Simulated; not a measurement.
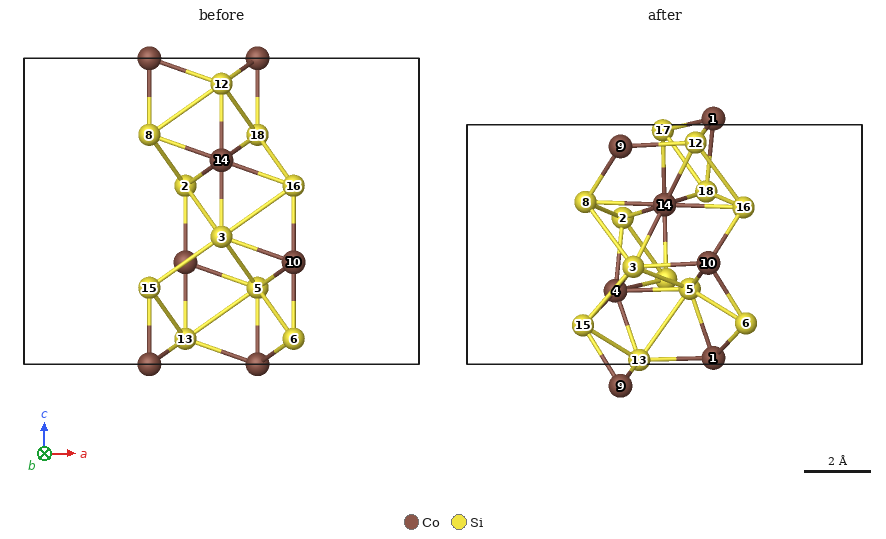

The structure of a wire of composition CoSi2 before (left) and after (right) a relaxation, at one scale.

The picture is a ball-and-stick view of the cell of the calculation, with the vacuum cut short, seen along the b axis.

Case: wire along [1 1 1], 18 atoms a period.

The calculation used DFT PBE, scalar-relativistic, plane waves, PAW. (plane-wave cutoff 420 eV; k-point mesh 1 × 1 × 6; occupations gaussian; smearing width 0.05 eV; no spin polarisation; cell relaxed at fixed a, b, alpha, beta, gamma; force threshold 0.02 eV/Å; at most 45 steps)

**Summarise the run.**

The relaxation stopped without meeting its thresholds, so the last structure isn't shown to be converged. It used up its limit of 45 steps. The largest moves relative to the centre of the atoms, 1.19 Å, are those of Co atoms. Largest moves by element: Co 1.19 Å, Si 1.03 Å. Along the periodic axis the drawn cell goes c 9.284 → 7.262 Å (−21.8 %). Some distances before and after: Si–Si 4.642 → 2.750 Å, Co–Co 3.790 → 2.452 Å, Si–Si 2.680 → 3.895 Å, Si–Si 3.790 → 2.597 Å. Among the angles between lasting bonds that change: Si–Co–Si 180.0° → 106.2°, Si–Si–Co 125.3° → 69.8°, Si–Co–Si 70.5° → 119.4°. After 42 accepted moves (44 points after the start) the energy has fallen by 3.044 eV per cell of the calculation. Largest force component: 1.2 eV/Å at the start, 0.5 eV/Å at the end. The line search rejected the trial steps at points 15, 19 of the run, counted from 0.

Limits of the set-up: an element that often carries a moment was run without spin polarisation.

Run time: the PBE cell relaxation behind this (18 atoms in its input) lasted 20 min of wall time on 4 threads of Intel Xeon Platinum 8259CL (Skylake/Cascade Lake), with a peak memory of 2.7 GiB. Command: `dft run input.yaml --threads 4 --pin off --max-ram 11264MiB --backend cpu --events-out ev --progress --plain --runs-dir out`. The host was shared, so the time is rough. The program was a development build.
